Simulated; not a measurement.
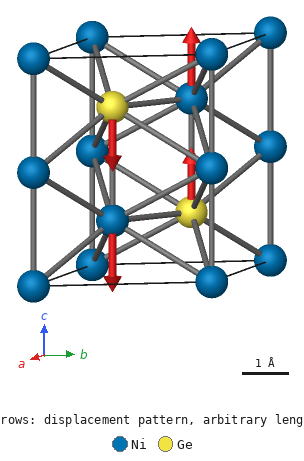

The lowest optical mode of a crystal of Ni₂Ge, space group P6₃/mmc (No. 194), at the zone centre. Displacements are drawn as red arrows; their common scale and sign are arbitrary. The picture is a ball-and-stick view of the cell of the calculation, seen slightly off an axis.

Level of theory: DFT PBEsol, scalar-relativistic, plane waves, PAW.

Input file:
```yaml
crystal:
  lattice:
    - [3.9719628383, 0.0, 0.0]
    - [-1.9859814191, 3.4398207208, 0.0]
    - [0.0, 0.0, 5.014059427]
  atoms:
    - { symbol: Ni, position: [0.6666666667, 0.3333333333, 0.25] }
    - { symbol: Ni, position: [0.3333333333, 0.6666666667, 0.75] }
    - { symbol: Ni, position: [0.0, 0.0, 0.0] }
    - { symbol: Ni, position: [0.0, 0.0, 0.5] }
    - { symbol: Ge, position: [0.6666666667, 0.3333333333, 0.75] }
    - { symbol: Ge, position: [0.3333333333, 0.6666666667, 0.25] }
basis:
  ecutwfc: 420
kpoints:
  mp_grid: { grid: [12, 12, 10] }
hamiltonian:
  xc: pbesol
scf:
  occupations: { method: gaussian, width: 0.15 }
output:
  eigenvalues: true
phonons:
  method: fd
  supercell: [1, 1, 1]
  amplitude: 0.02
  eigenvectors: true
  dielectric: false
```

Run as
```bash
dft run input.yaml --threads 2 --pin off --max-ram 5120MiB --backend cpu --events-out ev --progress --plain --runs-dir out
```

### Is this crystal at a minimum with respect to the drawn distortion?

Yes: this softest mode has a real frequency, and so have all others here. That speaks for this wave vector alone: the rest of the zone isn't judged here. This is the B₁g mode at 96 cm⁻¹, the lowest optical level, silent by symmetry (neither infrared- nor Raman-active). The Ni (2a) atoms stay at rest; all motion is along c; atoms of one kind move against one another, with no net shift of any sublattice; the kinetic energy is shared as Ni 51 %, Ge 49 %.

Limits of the set-up: an element that often carries a moment was run without spin polarisation.

The PBEsol phonon run behind this took 7.4 min on 2 threads of Arm Neoverse V1, with a peak memory of 1.5 GiB. The host was shared, so the time is rough. The program was a development build.
